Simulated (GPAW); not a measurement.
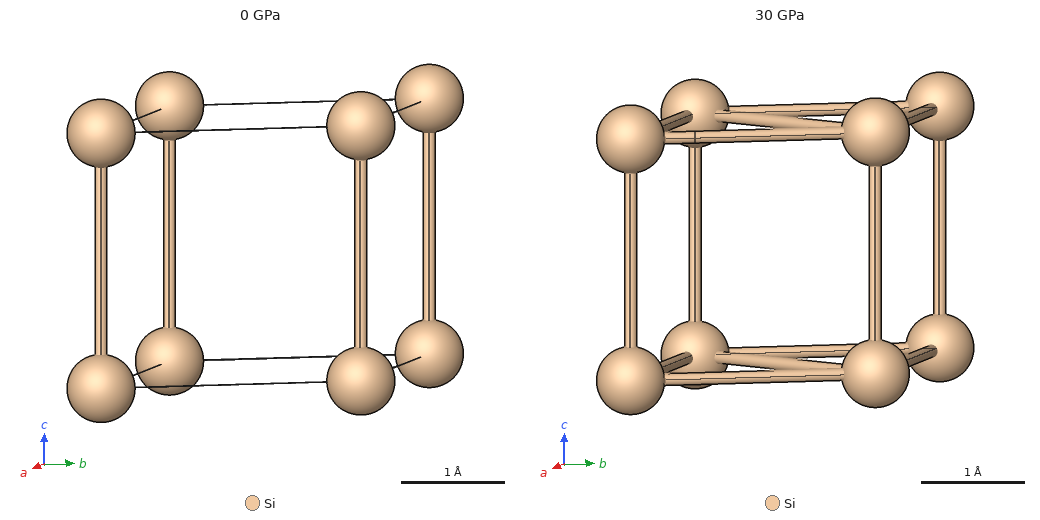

Si, simple hexagonal, space group P6/mmm (No. 191), relaxed (cell and atoms) under a series of hydrostatic pressures; the conventional cell is drawn at the lowest and the highest, to one scale (sticks follow a distance rule). The start was a structure listed in the Materials Project. This isn't the form of Si at room conditions, which is diamond.

Alike in all runs: GPAW 26.7.0; functional PBEsol; potentials PAW data sets generated in the run's folder for this functional; cutoff 600 eV; k mesh 12 × 12 × 11 on the run's cell of 1 atom; occupations fermi-dirac, width 0.05 eV; no spin polarisation; no spin-orbit coupling.

| pressure (GPa) | volume (Å³/atom) | a (Å) | c (Å) |
| --- | --- | --- | --- |
| -0.1 | 14.786 | 2.617 | 2.493 |
| 2.0 | ? | ? | ? |
| 5.2 | 14.193 | 2.580 | 2.462 |
| 10.0 | 13.743 | 2.553 | 2.436 |
| 20.0 | 12.998 | 2.504 | 2.394 |
| 30.0 | 12.414 | 2.464 | 2.360 |

Fit a third-order Birch-Murnaghan equation to the rows given and use it to fill in the volume that is left out.

Answer. The fit gives V0 = 14.78 Å³/atom, B0 = 118 GPa and B0′ = 4.3, which puts the volume at 2.0 GPa at 14.54 Å³/atom. The run gave volume 14.542 Å³/atom; a 2.602 Å; c 2.480 Å.

Which axis yields most up to 30 GPa?

Answer. The axes shrink nearly alike: a −5.8 %, c −5.3 %, against −16.0 % in volume.

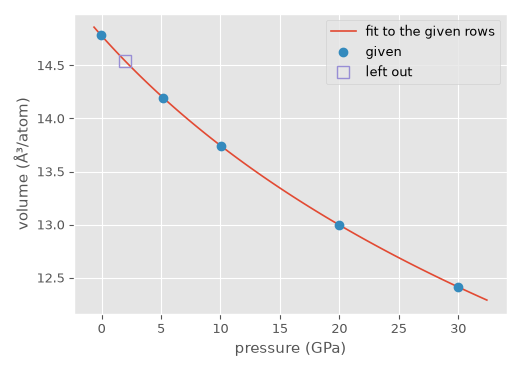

Volume against pressure, with the fit. The structure was kept in its own symmetry, so a change to another phase within this range wouldn't be seen.

Caveat: the grids may change between steps.

Run times: 6 timed runs behind this (PBEsol cell relaxation) needed 22 to 34 s of wall time each (median 28 s), on one thread of Arm Neoverse V1. The hosts were shared with other jobs.
